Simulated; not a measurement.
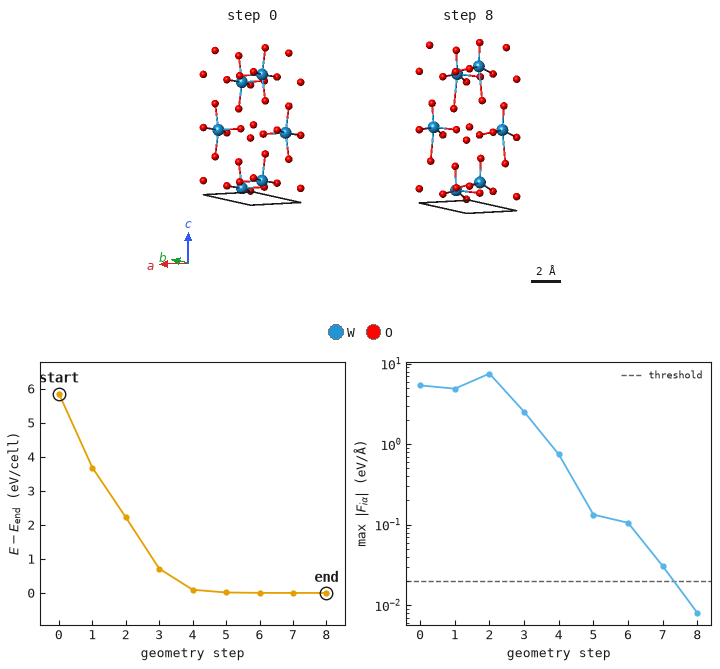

First and last geometry of a relaxation of a slab of composition WO3 (cut from the P4/nmm phase), with the history of the run. Style: ball-and-stick. Shown: the cell of the calculation, outlined in the plane, without the vacuum, from a free direction.

The slab is the (1 1 0) face of WO3.

All numbers below come from DFT PBEsol, scalar-relativistic, plane waves, PAW. Set-up: plane-wave cutoff 420 eV; k-point mesh 9 × 5 × 1; occupations gaussian; smearing width 0.05 eV; no spin polarisation; dipole correction; atoms relaxed in a fixed cell; force threshold 0.02 eV/Å; at most 60 steps.

**What do the curves and the structures tell?**

It converged. The largest moves relative to the layer's centre, 0.58 Å, are those of O and W atoms. Largest moves by element: O 0.58 Å, W 0.58 Å. The cell doesn't change. Some distances before and after: O–W 1.896 → 2.450 Å, O–W 1.896 → 2.399 Å, O–W 1.896 → 1.684 Å, O–W 1.896 → 1.707 Å. Bond angles that change, for instance: W–O–W 180.0° → 153.1°, W–O–W 180.0° → 158.1°, W–O–W 180.0° → 159.1°. After 8 geometry steps the energy has fallen by 5.856 eV per cell of the calculation. The largest force component goes from 5.4 to 0.008 eV/Å.

| step | E − E(0), meV/atom | largest force component, eV/Å |
| --- | --- | --- |
| 0 | 0.00 | 5.3853 |
| 1 | -90.55 | 4.8970 |
| 2 | -151.46 | 7.5387 |
| 3 | -214.28 | 2.5332 |
| 4 | -240.10 | 0.7481 |
| 5 | -243.49 | 0.1335 |
| 6 | -243.94 | 0.1056 |
| 7 | -244.01 | 0.0306 |
| 8 | -244.02 | 0.0080 |

Cost: a run of the PBEsol relaxation behind this (24 atoms in its input) needed 12 min of wall time on 4 threads of Arm Neoverse V2, with a peak memory of 2.4 GiB. Command: `dft run input.yaml --threads 4 --pin off --max-ram 10240MiB --backend cpu --events-out ev --progress --plain --runs-dir out`. The host was shared with other jobs. The program was a development build.
